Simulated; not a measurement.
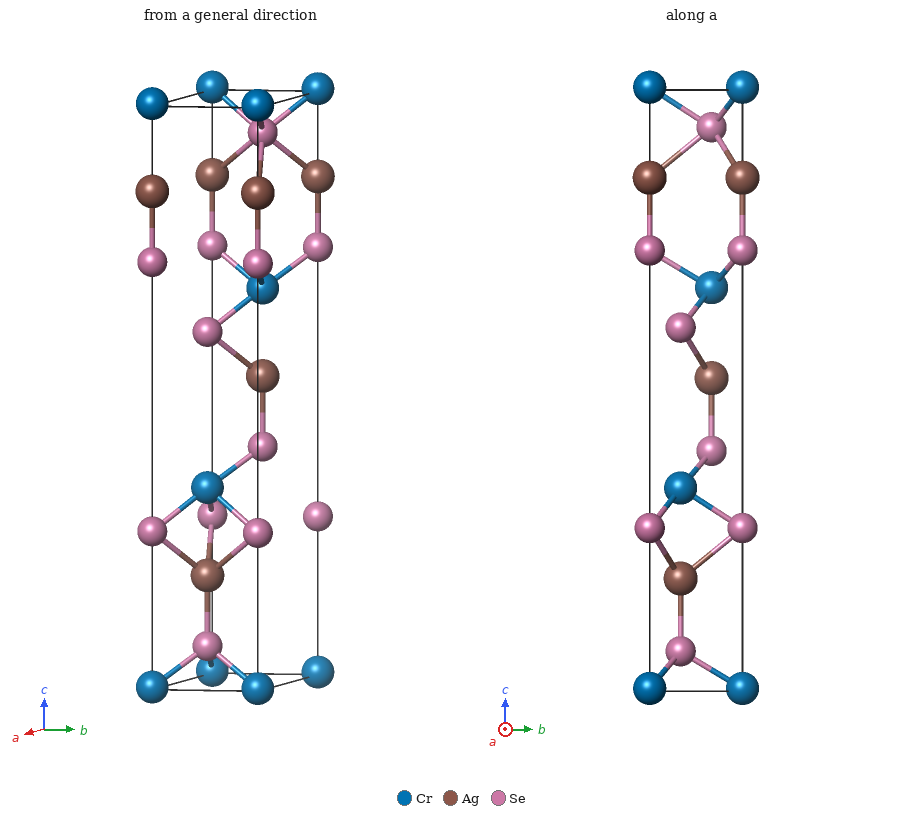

Ball-and-stick representation of a periodic structure, projected from a general direction and along the a axis. Thin lines show the conventional unit cell, with boundary atoms drawn in all their periodic places.

The cell is given by a = 3.757 Å, b = 3.757 Å, c = 21.078 Å, α = 90.00°, β = 90.00°, γ = 120.00°.

Sticks mark Ag–Se up to 3.37 Å, Cr–Se up to 3.22 Å (cut-off distances).

What composition does the cell have?

Answer. CrAgSe$_{2}$. The cell holds 3 Cr, 3 Ag, 6 Se, counting shared atoms by their share.

Identify the space group.

Answer. R3m (No. 160), with Cr on 3a, Ag on 3a, Se on 3a and Se on 3a.

Describe the connectivity.

Answer. The bonds build a three-dimensional framework.

Its origin is a structure as deposited in the Crystallography Open Database. The geometry comes from a coarse first relaxation with DFT PBE, scalar-relativistic, plane waves, PAW.

The PBE cell relaxation behind this (4 atoms in its input) took 23 s on 4 threads of AMD EPYC 7R43 (Zen 3), with a peak memory of 0.6 GiB. The host was shared with other jobs. The program was a development build.
